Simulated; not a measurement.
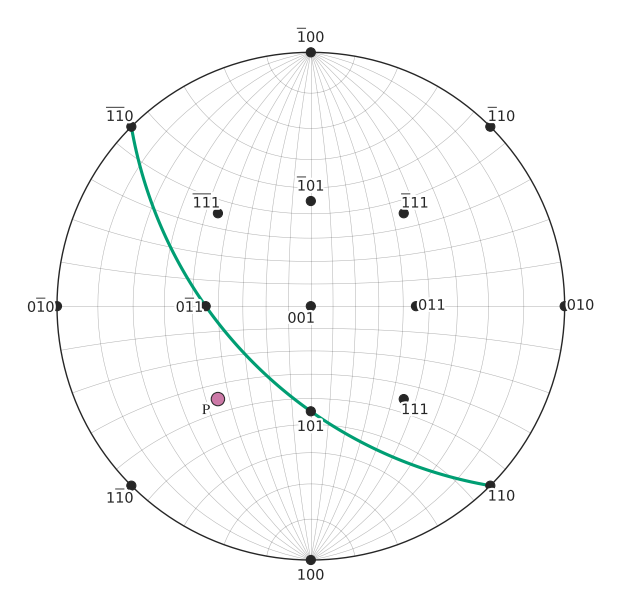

Stereographic projection of plane normals (upper hemisphere) centred on (0 0 1). Crystal: Mg2FeH6, coordinates from a relaxation in a fixed cell with DFT r2SCAN, scalar-relativistic, plane waves, PAW. All values are computed from the atomic coordinates in the standard setting (tolerance 0.002 Å).

a = 6.295 Å, b = 6.295 Å, c = 6.295 Å, α = 90.00°, β = 90.00°, γ = 90.00°.

Question: Index the pole marked P.

Answer: P is (1 −1 1), 54.7° from the centre.

Question: Which zone does the coloured great circle trace?

Answer: The zone [1 −1 −1]: its poles satisfy h − k − l = 0.

Question: What is the angle between the normals of (1 −1 0) and (−1 0 1), and what are their d_hkl = 1/|g|?

Answer: 120.0°; d = 4.451 Å and 4.451 Å.

Cost: a run of the r2SCAN relaxation behind this (9 atoms in its input) needed 47 s of wall time on 2 threads of Intel Xeon at 2.5 GHz (Skylake/Cascade Lake), with a peak memory of 0.65 GiB. The host was shared with other jobs. The program was a development build.
